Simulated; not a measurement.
A periodic structure is given below.

```
Se Mo
1.0
     3.28221    0.00000    0.00000
    -1.64111    2.78563    0.00000
     0.00000    0.00000   32.68319
Se Mo
2 1
Direct
  0.33378 0.66756 0.44839
  0.33378 0.66756 0.55161
  0.99911 0.99821 0.50000
```

What crystal do these data define?

Answer. The formula is MoSe₂. The cell comprises 1 formula unit: 1 Mo, 2 Se. Se bonds to three Mo in a trigonal pyramidal arrangement at 2.51 to 2.53 Å. Around each Mo lie six Se in a trigonal prismatic arrangement at 2.51 to 2.53 Å. Some metal-metal contacts may not be counted. The contacts within bonding distance build MoSe2 layers parallel to (001).

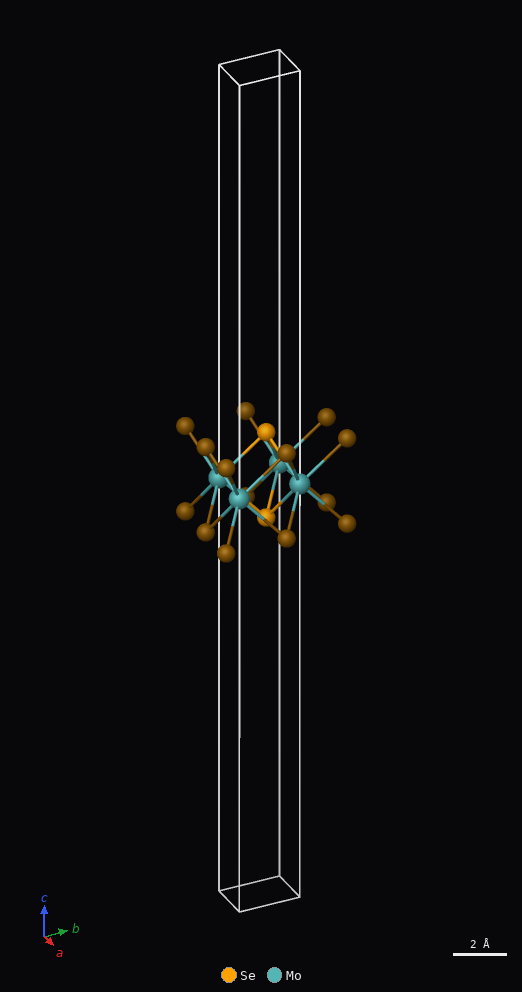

An orthographic ball-and-stick view of the structure, slightly off an axis. Lines trace the edges of the simulation cell. Atoms just outside the outline that bond to atoms inside are added, in fainter colours. Colours: molybdenum teal, selenium orange.

Its origin is a structure based on an entry of the Crystallography Open Database, from which a slab or single sheet was cut. The cell was then strained or its atoms displaced on purpose. The atoms were relaxed in a fixed cell with DFT PBE+D3(BJ), scalar-relativistic, plane waves, PAW.

Cost: the PBE+D3(BJ) relaxation behind this (3 atoms in its input) took 9.5 s of wall time on 4 threads of AMD EPYC 9R45 (Zen 5), with a peak memory of 0.85 GiB. Command: `dft run input.yaml --threads 4 --pin off --max-ram 10240MiB --backend cpu --events-out ev --progress --plain --runs-dir out`. The host was shared with other jobs. The program was a development build.
